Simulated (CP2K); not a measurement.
System: C, space group C2/m (No. 12).

The given structure:
```
CELL_PARAMETERS angstrom
2.45645 0.00000 0.00000
1.22812 2.12742 0.00000
-1.19429 -0.68957 3.50283
ATOMIC_POSITIONS crystal
C 0.16664 0.16664 0.99991
C 0.83336 0.83336 0.00009
```

Calculation (CP2K 2026.2): DFT in Gaussian orbitals with a plane-wave density, no spin polarisation; energies at scaled volumes of the given cell, shape and fractions fixed, counted from the fit's minimum, third-order Birch-Murnaghan fit. Level: PBE.

- k mesh: 13×13×8
- occupations: Fermi–Dirac
- smearing width: 0.05 eV
- potentials: GTH PBE with UZH TZVP basis
- density cutoff: 6123 eV
- program settings: ngrids 4, basis sets C TZVP-MOLOPT-PBE-GTH-q4, cutoff ry 450 Ry, rel cutoff ry 60 Ry

What does the calculation give for the energy and pressure against volume? The volume takes the values 8.6036, 8.7866, 8.9697, 9.1527, 9.3358, 9.5188, 9.7019 Å³/atom.

A third-order Birch–Murnaghan fit gives V0 = 9.32 Å³/atom, B0 = 260 GPa and B′ = 3.5. The energy is 50.50 meV/atom at volume 8.6036 Å³/atom and 11.89 meV/atom at 9.7019 Å³/atom; the lowest computed point is at volume 9.3358 Å³/atom (0.02 meV/atom), in a single well. The pressure falls from 23.96 GPa at volume 8.6036 Å³/atom to −9.69 GPa at 9.7019 Å³/atom, and changes sign near 9.32 Å³/atom.

| volume (Å³/atom) | energy (meV/atom) | pressure (GPa) |
| --- | --- | --- |
| 8.6036 | 50.50 | 23.96 |
| 8.7866 | 27.15 | 17.02 |
| 8.9697 | 11.38 | 10.68 |
| 9.1527 | 2.53 | 4.88 |
| 9.3358 | 0.02 | −0.42 |
| 9.5188 | 3.31 | −5.26 |
| 9.7019 | 11.89 | −9.69 |

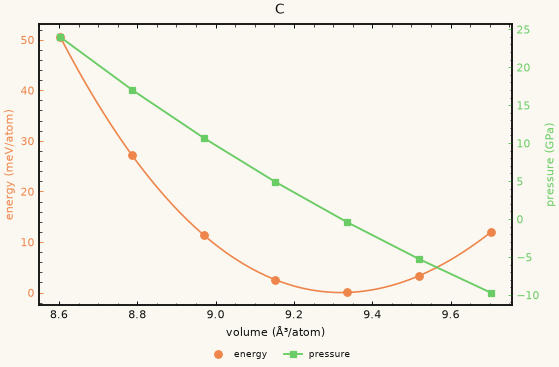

Keep in mind: the atomic fractions, and in a volume scan the shape, are frozen while scaling, which makes layered, chain and framework solids too stiff.

Timing: the PBE equation of state behind this (2 atoms in its input) took 4.6 min of wall time on one thread of Intel Xeon Platinum 8488C (Sapphire Rapids). The host was shared, so the time is rough.
